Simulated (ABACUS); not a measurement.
Rh: geometry relaxation (part 2 of 2)

Continued. System: Rh (Fm-3m, 1 atom in the cell). Method: Kohn-Sham DFT of a periodic cell, revTPSS, SG15 ONCV 1.2 PBE, no spin polarisation (ABACUS 3.10.1); cutoff 1401.39 eV, 8×8×8 k-mesh, fermi-dirac of 0.05 eV. The structure derives from an entry of the Crystallography Open Database.

Geometry of the input (Å; fractional positions):
```
0.0000  1.8979  1.8979
1.8979  0.0000  1.8979
1.8979  1.8979  0.0000
Rh 0.0000  0.0000  0.0000
```

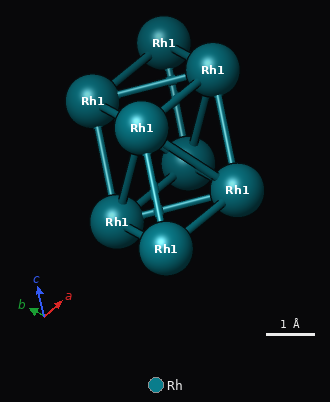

Fig. 1: The geometry at step 1 of the log (ball-and-stick view of the cell of the calculation, seen slightly off an axis; atoms are numbered from 1 in the order of the input).

Output, continued:
```
----------------------------------------------------------
     Energy           Rydberg                 eV
----------------------------------------------------------
 E_KohnSham     -216.8918834316      -2950.9654646219
 E_Harris       -216.8725567682      -2950.7025118760
 E_Fermi        1.7204499462         23.4079223922
----------------------------------------------------------

 PW ALGORITHM --------------- ION=   1  ELEC=   6--------------------------------

 Density error is 4.74616299201e-09
                          Error Threshold = 2.42938133144e-08
----------------------------------------------------------
     Energy           Rydberg                 eV
----------------------------------------------------------
 E_KohnSham     -216.8918844312      -2950.9654782225
 E_KS(sigma->0) -216.8913527628      -2950.9582445018
 E_Harris       -216.8924527524      -2950.9732106284
 E_band         -5.2391915724        -71.2828582981
 E_one_elec     -44.3023323271       -602.7641543387
 E_Hartree      33.8975242234        461.1994775317
 E_xc           -21.7577395065       -296.0292328878
 E_Ewald        -184.7282734841      -2513.3571010863
 E_entropy(-TS) -0.0010633369        -0.0144674413
 E_descf        0.0000000000         0.0000000000
 E_exx          0.0000000000         0.0000000000
 E_Fermi        1.7209921610         23.4152996026
----------------------------------------------------------

 charge density convergence is achieved
 final etot is -2950.9654782 eV
 EFERMI = 23.415299603 eV

 STATE ENERGY(eV) AND OCCUPATIONS    NSPIN == 1
[... levels at 8 further k points ...]

------------------------------------------------------------------------------------------
 TOTAL-FORCE (eV/Angstrom)
------------------------------------------------------------------------------------------
                       Rh1         0.0000000000         0.0000000000         0.0000000000
------------------------------------------------------------------------------------------

----------------------------------------------------------------
 TOTAL-STRESS (KBAR)
----------------------------------------------------------------
       -21.1119320465         0.0000000000         0.0000000000
         0.0000000000       -21.1119320465        -0.0000000000
         0.0000000000         0.0000000000       -21.1119320465
----------------------------------------------------------------
 TOTAL-PRESSURE: -21.111932 KBAR

 Largest gradient in force is 0.000000 eV/A.
 Threshold is 0.010000 eV/A.

 Largest gradient in stress is 21.111932 kbar.
 Threshold is 0.500000 kbar.

 Relaxation is not converged yet!
CARTESIAN COORDINATES ( UNIT =       1.889726124600 Bohr ).
    atom                   x                   y                   z     mag                  vx                  vy                  vz
tauc_Rh1            0.0000000000        0.0000000000        0.0000000000  0.0000        0.0000000000        0.0000000000        0.0000000000

                          Volume (Bohr^3) = 89.789052
                             Volume (A^3) = 13.305349

 Lattice vectors: (Cartesian coordinate: in unit of a_0)
            +0.000000           +1.880755           +1.880755
            +1.880755           +0.000000           +1.880755
            +1.880755           +1.880755           +0.000000
 Reciprocal vectors: (Cartesian coordinate: in unit of 2 pi/a_0)
            -0.265851           +0.265851           +0.265851
            +0.265851           -0.265851           +0.265851
            +0.265851           +0.265851           -0.265851

 -------------------------------------------
 STEP OF RELAXATION : 2
 -------------------------------------------

[... set-up of the moved cell ...]

 PW ALGORITHM --------------- ION=   2  ELEC=   1--------------------------------
 Notice: Threshold on eigenvalues was too large.
 hsover_error=0.170000 > DRHO=0.000024
 Origin diag ethr = 0.010000
 New diag ethr = 0.000000

 Density error is 0.000001480702
                          Error Threshold = 0.000000143220
----------------------------------------------------------
     Energy           Rydberg                 eV
----------------------------------------------------------
 E_KohnSham     -216.9097637147      -2951.2087383533
 E_Harris       -216.8887575544      -2950.9229348800
 E_Fermi        1.7822233329         24.2483924361
----------------------------------------------------------

[... 3 further cycles ...]
 PW ALGORITHM --------------- ION=   2  ELEC=   5--------------------------------

 Density error is 0.000000000354
                          Error Threshold = 0.000000000345
----------------------------------------------------------
     Energy           Rydberg                 eV
----------------------------------------------------------
 E_KohnSham     -216.8915593566      -2950.9610553545
 E_KS(sigma->0) -216.8910541813      -2950.9541820929
 E_Harris       -216.8916065701      -2950.9616977275
 E_band         -4.3406325609        -59.0573357523
 E_one_elec     -41.8209191254       -569.0027957028
 E_Hartree      33.1273130474        450.7202168746
 E_xc           -21.7896104938       -296.4628599165
 E_Ewald        -186.4073324343      -2536.2018700867
 E_entropy(-TS) -0.0010103504        -0.0137465231
 E_descf        0.0000000000         0.0000000000
 E_exx          0.0000000000         0.0000000000
 E_Fermi        1.7813455408         24.2364494617
----------------------------------------------------------

 charge density convergence is achieved
 final etot is -2950.96105535448 eV
 EFERMI = 24.23644946174 eV

 STATE ENERGY(eV) AND OCCUPATIONS    NSPIN == 1
[... levels at 8 further k points ...]

------------------------------------------------------------------------------------------
 TOTAL-FORCE (eV/Angstrom)
------------------------------------------------------------------------------------------
                       Rh1         0.0000000000         0.0000000000         0.0000000000
------------------------------------------------------------------------------------------

----------------------------------------------------------------
 TOTAL-STRESS (KBAR)
----------------------------------------------------------------
        61.7804872796        -0.0000000000        -0.0000000000
        -0.0000000000        61.7804872796         0.0000000000
        -0.0000000000         0.0000000000        61.7804872796
----------------------------------------------------------------
 TOTAL-PRESSURE: 61.780487 KBAR

 Largest gradient in force is 0.000000 eV/A.
 Threshold is 0.010000 eV/A.

 Largest gradient in stress is 61.780487 kbar.
 Threshold is 0.500000 kbar.

 Relaxation is not converged yet!
CARTESIAN COORDINATES ( UNIT =       1.889726124600 Bohr ).
    atom                   x                   y                   z     mag                  vx                  vy                  vz
tauc_Rh1            0.0000000000        0.0000000000        0.0000000000  0.0000        0.0000000000        0.0000000000        0.0000000000

                          Volume (Bohr^3) = 91.601744
                             Volume (A^3) = 13.573962

 Lattice vectors: (Cartesian coordinate: in unit of a_0)
            -0.000000           +1.893327           +1.893327
            +1.893327           -0.000000           +1.893327
            +1.893327           +1.893327           +0.000000
 Reciprocal vectors: (Cartesian coordinate: in unit of 2 pi/a_0)
            -0.264085           +0.264085           +0.264085
            +0.264085           -0.264085           +0.264085
            +0.264085           +0.264085           -0.264085

 -------------------------------------------
 STEP OF RELAXATION : 3
 -------------------------------------------

[... set-up of the moved cell ...]

 PW ALGORITHM --------------- ION=   3  ELEC=   1--------------------------------
 Notice: Threshold on eigenvalues was too large.
 hsover_error=0.170000 > DRHO=0.000027
 Origin diag ethr = 0.010000
 New diag ethr = 0.000000

 Density error is 0.000017555467
                          Error Threshold = 0.000000159898
----------------------------------------------------------
     Energy           Rydberg                 eV
----------------------------------------------------------
 E_KohnSham     -216.8918540524      -2950.9650648966
 E_Harris       -216.8747530210      -2950.7323934281
 E_Fermi        1.7351842916         23.6083934462
----------------------------------------------------------

[... 3 further cycles ...]
 PW ALGORITHM --------------- ION=   3  ELEC=   5--------------------------------

 Density error is 0.000000001120
                          Error Threshold = 0.000000000119
----------------------------------------------------------
     Energy           Rydberg                 eV
----------------------------------------------------------
 E_KohnSham     -216.8919318489      -2950.9661233723
 E_KS(sigma->0) -216.8914072251      -2950.9589855000
 E_Harris       -216.8916994541      -2950.9629614797
 E_band         -5.0048626614        -68.0946499023
 E_one_elec     -43.6494402347       -593.8811017024
 E_Hartree      33.6941542462        458.4324870386
 E_xc           -21.7660596737       -296.1424345698
 E_Ewald        -185.1695369392      -2519.3607983940
 E_entropy(-TS) -0.0010492475        -0.0142757448
 E_descf        0.0000000000         0.0000000000
 E_exx          0.0000000000         0.0000000000
 E_Fermi        1.7367322583         23.6294546136
----------------------------------------------------------

 charge density convergence is achieved
 final etot is -2950.96612337234 eV
 EFERMI = 23.62945461362 eV

 STATE ENERGY(eV) AND OCCUPATIONS    NSPIN == 1
 1/8 kpoint (Cartesian) = 0.00000 0.00000 0.00000 (1639 pws)
       1     -55.668780       0.003906
       2     -23.055685       0.003906
       3     -23.055685       0.003906
       4     -23.055685       0.003906
       5      15.504732       0.003906
       6      20.456151       0.003906
       7      20.456151       0.003906
       8      20.456151       0.003906
       9      22.568018       0.003906
      10      22.568018       0.003906
      11      39.822944       0.000000
      12      45.409373       0.000000
      13      45.409373       0.000000

 2/8 kpoint (Cartesian) = 0.03301 0.03301 0.03301 (1612 pws)
       1     -55.651267       0.031250
       2     -23.172073       0.031250
       3     -23.071441       0.031250
       4     -23.071441       0.031250
       5      16.114690       0.031250
       6      20.214215       0.031250
       7      20.676904       0.031250
       8      20.676904       0.031250
       9      22.465672       0.031250
      10      22.465672       0.031250
      11      40.637647       0.000000
      12      42.684357       0.000000
      13      46.288563       0.000000

 3/8 kpoint (Cartesian) = 0.06602 0.06602 0.06602 (1636 pws)
       1     -55.608794       0.031250
       2     -23.448302       0.031250
       3     -23.109283       0.031250
       4     -23.109283       0.031250
       5      17.305756       0.031250
       6      20.320947       0.031250
       7      20.814550       0.031250
       8      20.814550       0.031250
       9      22.747032       0.031250
      10      22.747032       0.031250
      11      38.837322       0.000000
      12      41.377975       0.000000
      13      48.310941       0.000000

 4/8 kpoint (Cartesian) = 0.09903 0.09903 0.09903 (1634 pws)
       1     -55.566042       0.031250
       2     -23.718197       0.031250
       3     -23.146851       0.031250
       4     -23.146851       0.031250
       5      17.465220       0.031250
       6      20.513061       0.031250
       7      20.513061       0.031250
       8      22.439276       0.031250
       9      23.686662       0.007549
      10      23.686662       0.007549
      11      34.843347       0.000000
      12      39.969358       0.000000
      13      46.732549       0.000000

 5/8 kpoint (Cartesian) = 0.13204 0.13204 0.13204 (1622 pws)
       1     -55.548252       0.015625
       2     -23.828242       0.015625
       3     -23.162333       0.015625
       4     -23.162333       0.015625
       5      17.335046       0.015625
       6      20.347672       0.015625
       7      20.347672       0.015625
       8      24.197515       0.000000
       9      24.197515       0.000000
      10      24.274982       0.000000
      11      32.421995       0.000000
      12      39.239848       0.000000
      13      45.401069       0.000000

 6/8 kpoint (Cartesian) = 0.00000 0.00000 0.06602 (1623 pws)
       1     -55.645443       0.023438
       2     -23.168362       0.023438
       3     -23.097705       0.023438
       4     -23.097705       0.023438
       5      16.319304       0.023438
       6      19.920253       0.023438
       7      20.895226       0.023438
       8      20.895226       0.023438
       9      22.015378       0.023437
      10      22.778412       0.023437
      11      40.998562       0.000000
      12      43.492066       0.000000
      13      45.288900       0.000000

[... levels at 2 further k points ...]

------------------------------------------------------------------------------------------
 TOTAL-FORCE (eV/Angstrom)
------------------------------------------------------------------------------------------
                       Rh1         0.0000000000         0.0000000000         0.0000000000
------------------------------------------------------------------------------------------

----------------------------------------------------------------
 TOTAL-STRESS (KBAR)
----------------------------------------------------------------
         0.0910641876        -0.0000000000         0.0000000000
         0.0000000000         0.0910641876         0.0000000000
         0.0000000000        -0.0000000000         0.0910641876
----------------------------------------------------------------
 TOTAL-PRESSURE: 0.091064 KBAR

 Largest gradient in force is 0.000000 eV/A.
 Threshold is 0.010000 eV/A.

 Largest gradient in stress is 0.091064 kbar.
 Threshold is 0.500000 kbar.

 Relaxation is converged!

 --------------------------------------------
 !FINAL_ETOT_IS -2950.9661233723445548 eV
 --------------------------------------------
```

Trajectory as extended XYZ (Å, eV, eV/Å), 3 frames, from step=0 to step=2:
```
1
Lattice="0.0000 1.8979 1.8979 1.8979 0.0000 1.8979 1.8979 1.8979 0.0000" Properties=species:S:1:pos:R:3:forces:R:3 step=0 energy=-2950.96548 pressure_GPa=-2.11
Rh    0.0000    0.0000    0.0000    0.0000   0.0000   0.0000
1
Lattice="0.0000 1.8808 1.8808 1.8808 0.0000 1.8808 1.8808 1.8808 0.0000" Properties=species:S:1:pos:R:3:forces:R:3 step=1 energy=-2950.96106 pressure_GPa=6.18
Rh    0.0000    0.0000    0.0000    0.0000   0.0000   0.0000
1
Lattice="-0.0000 1.8933 1.8933 1.8933 -0.0000 1.8933 1.8933 1.8933 0.0000" Properties=species:S:1:pos:R:3:forces:R:3 step=2 energy=-2950.96612 pressure_GPa=0.01
Rh    0.0000    0.0000    0.0000    0.0000   0.0000   0.0000
```

Summary:

| quantity | value |
| --- | --- |
| outcome | converged |
| space group (tolerance 0.01 Å) | Fm-3m (225) |
| electrons treated | 17 |
| free energy | −2950.9661 eV |
| Fermi energy | 23.629 eV |
| gap on the k-point mesh | none (metallic) |
| pressure | 0.01 GPa |
| final volume | 13.57 Å³ |
| largest force (length of the vector) at the end | under 0.001 eV/Å |
| final cell | a = 2.678 Å, b = 2.678 Å, c = 2.678 Å, α = 60.00°, β = 60.00°, γ = 60.00° |

Hardware: 4 MPI ranks of Intel Xeon Platinum 8375C (Ice Lake). The host was shared with other jobs.
